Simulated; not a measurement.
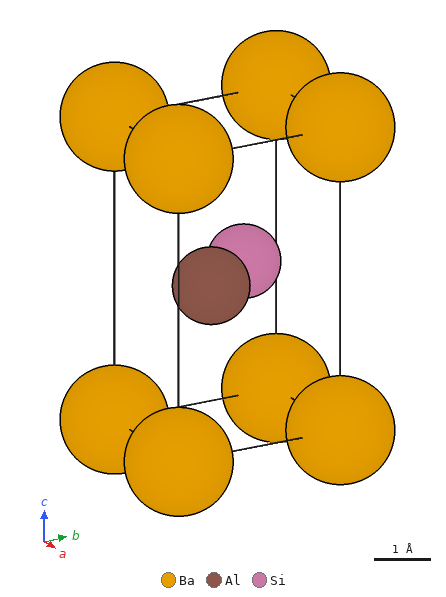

View slightly off an axis, drawn as a spheres-only model. The conventional unit cell is outlined; an atom on or near a face, edge or corner is repeated at each equivalent position.

BaAlSi, space group P-6m2 (No. 187), a = 4.20 Å, b = 4.20 Å, c = 5.56 Å, α = 90.00°, β = 90.00°, γ = 120.00°.

Level of theory: DFT PBE, scalar-relativistic, plane waves, PAW. Settings were 420 eV cutoff, the zone sampled with 12×12×8 points, Gaussian smearing of 0.1 eV, no spin polarisation.

Question: Is it conducting or gapped at this level?

Answer: No gap: in this calculation bands cross the Fermi level.

Question: Give the pressure and its sign.

Answer: The computed pressure is 0.7 GPa (compressed: it would expand). The stress isn't hydrostatic: its largest component is 4.2 GPa in size.

The initial geometry was a structure listed in the Materials Project. The cell was then strained or its atoms displaced on purpose. An electronic-structure calculation with the program was run on it.

Run time: the PBE single point behind this (3 atoms in its input) took 22 s on one thread (processor not recorded). The program was a development build.
